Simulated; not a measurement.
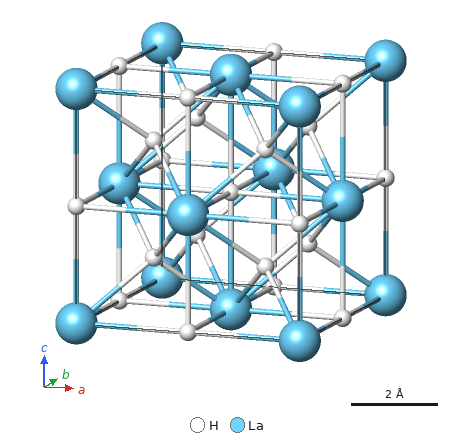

Shown here is a ball-and-stick view of the crystal, taken slightly off an axis. The drawn cell (a repeat of the simulation cell) is drawn as a box.

LaH3, a = 5.567 Å, b = 5.567 Å, c = 5.572 Å, α = 90.00°, β = 90.00°, γ = 90.00°. Within 0.01 Å the space group is Fm-3m (No. 225), face-centred cubic: D0₃ (BiF₃ or Fe₃Al type). Starting structure: a structure listed in the Materials Project. Earlier steps of the study, as a rule a relaxation of our own, may have changed the cell and positions, so they can lie some per cent off the listed ones. It went into a calculation with the program.

This one geometry was computed with an electronic-structure code (DFT, plane waves, PAW) at four levels of theory: r2SCAN, PBEsol, PBE with spin-orbit coupling and LDA.

> Which level gives the highest pressure at this volume, and what does that say about its equilibrium volume?

Highest: r2SCAN (0.1 GPa) and PBE with spin-orbit coupling (0.0 GPa), which points to the largest equilibrium volume. Lowest, with the smallest volume: LDA (-4.5 GPa). Levels within 0.5 GPa of each other can't be told apart.

> How does the band gap change with the level of theory?

PBEsol: a metal; PBE with spin-orbit coupling: a metal; LDA: a metal; r2SCAN: a gap of 0.14 eV on the k-mesh.

> Collect the results in a table.

| level | cutoff (eV) | k-mesh of the run's cell | gap (eV) | pressure (GPa) |
| --- | --- | --- | --- | --- |
| r2SCAN | 500 | 12×12×12 | 0.14 | 0.1 |
| PBEsol | 420 | 12×12×12 | metal | -2.9 |
| PBE with spin-orbit coupling | 420 | 12×12×12 | metal | 0.0 |
| LDA | 420 | 12×12×12 | metal | -4.5 |

Gaps are taken on the k-mesh, the band path or extra points of each run.

Wall-clock times with 4 atoms in the input: PBEsol single point, 3.2 s; LDA single point, 3.4 s; r2SCAN single point, 5.7 s; PBE single point with spin-orbit coupling, 18 s. They ran on 4 threads of Intel Xeon Platinum 8259CL (Skylake/Cascade Lake). Launch command: `dft run input.yaml --threads 4 --pin off --max-ram 7168MiB --backend cpu --events-out ev --progress --plain --runs-dir out`. The times give a sense of scale, and aren't a controlled comparison. The hosts were shared, so the times are rough. The program was a development build.
